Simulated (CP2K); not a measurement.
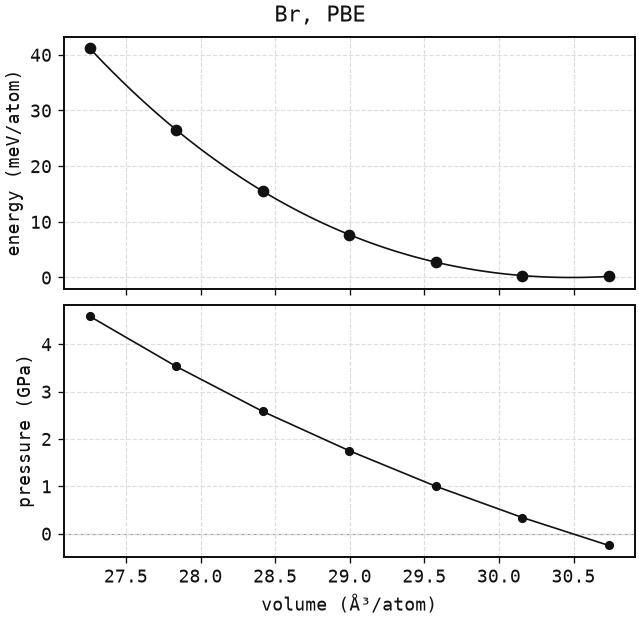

The figure shows the energy and pressure against volume for Br, space group I4/mmm (No. 139).

Cell as given: a = 4.105 Å, b = 4.105 Å, c = 4.105 Å, α = 139.42°, β = 139.42°, γ = 58.73°; 1 atom.

Method: DFT in Gaussian orbitals with a plane-wave density, no spin polarisation; energies at scaled volumes of the given cell, shape and fractions fixed, counted from the fit's minimum, third-order Birch-Murnaghan fit (CP2K 2026.2). Level: PBE.

k mesh 13×13×13; occupations Fermi–Dirac; smearing width 0.05 eV; potentials GTH PBE with UZH TZVP basis; density cutoff 6123 eV; program settings ngrids 4, basis sets Br TZVP-MOLOPT-PBE-GTH-q7, cutoff ry 450 Ry, rel cutoff ry 60 Ry.

What equilibrium volume and bulk modulus follow from the curve?

Answer. A third-order Birch–Murnaghan fit gives V0 = 30.48 Å³/atom, B0 = 30.6 GPa and B′ = 5.2.

What does the pressure do across the range?

Answer. It falls from 4.59 GPa at volume 27.26 Å³/atom to −0.25 GPa at 30.74 Å³/atom, and changes sign near 30.49 Å³/atom.

Note: the atomic fractions, and in a volume scan the shape, are frozen while scaling, which makes layered, chain and framework solids too stiff.

The computed values:

```json
{"volume (Å³/atom)": "27.26", "energy (meV/atom)": "41.16", "pressure (GPa)": "4.59"}
{"volume (Å³/atom)": "27.84", "energy (meV/atom)": "26.52", "pressure (GPa)": "3.53"}
{"volume (Å³/atom)": "28.42", "energy (meV/atom)": "15.50", "pressure (GPa)": "2.58"}
{"volume (Å³/atom)": "29.00", "energy (meV/atom)": "7.69", "pressure (GPa)": "1.75"}
{"volume (Å³/atom)": "29.58", "energy (meV/atom)": "2.75", "pressure (GPa)": "1.00"}
{"volume (Å³/atom)": "30.16", "energy (meV/atom)": "0.35", "pressure (GPa)": "0.34"}
{"volume (Å³/atom)": "30.74", "energy (meV/atom)": "0.19", "pressure (GPa)": "-0.25"}
```

Timing: the PBE equation of state behind this needed 77 s on one thread of Arm Neoverse V1. The host was shared with other jobs.
